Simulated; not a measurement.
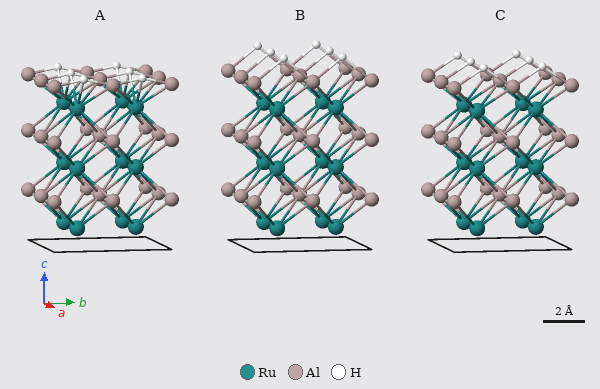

3 geometries from one constrained relaxation of a slab of composition Al3HRu3 (cut from the Pm-3m phase), in shuffled order. The picture is a ball-and-stick view of the 2 × 2 repeat of the cell, outlined in the plane, without the vacuum, seen slightly off an axis.

Case: H put at a bridge Al-Al site. The slab is the (1 0 0) face of AlRu with H on it. 3 atoms are held fixed.

Computed with DFT PBEsol, scalar-relativistic, plane waves, PAW. Settings: plane-wave cutoff 420 eV; k-point mesh 10 × 10 × 1; occupations gaussian; smearing width 0.1 eV; no spin polarisation; dipole correction; atoms relaxed in a fixed cell; force threshold 0.03 eV/Å; at most 70 steps.

> Put them in the order of the run, from the start to the converged end.

A, C, B. They are steps 0, 3, 6, at +1.351 eV per cell of the calculation, +0.226 eV per cell of the calculation relative to the last. Over 6 geometry steps the energy falls by 1.351 eV per cell of the calculation. Largest force component: 1.6 eV/Å at the start, 0.0061 eV/Å at the end. The H atom moves most: 1.05 Å along the normal (+c). Largest moves by element: H 1.05 Å, Al 0.18 Å, Ru 0.04 Å. The lattice vectors keep their values. Among the contacts that change: H–Ru 2.167 → 3.058 Å, Al–H 1.522 → 1.907 Å, Al–Ru 2.451 → 2.572 Å, Al–Ru 2.603 → 2.571 Å. Among the angles between lasting bonds that change: Al–H–Al 155.7° → 102.6°, H–Al–H 155.7° → 102.6°, Ru–Al–H 60.9° → 84.7°. The run took 4.2 min on 1 thread of Intel(R) Xeon(R) Processor @ 2.70GHz, with other jobs on the host, peak memory 0.57 GiB.

Limits of the set-up: the periodic images lie only 3.0 Å apart, so the values are limited by the cell's size.
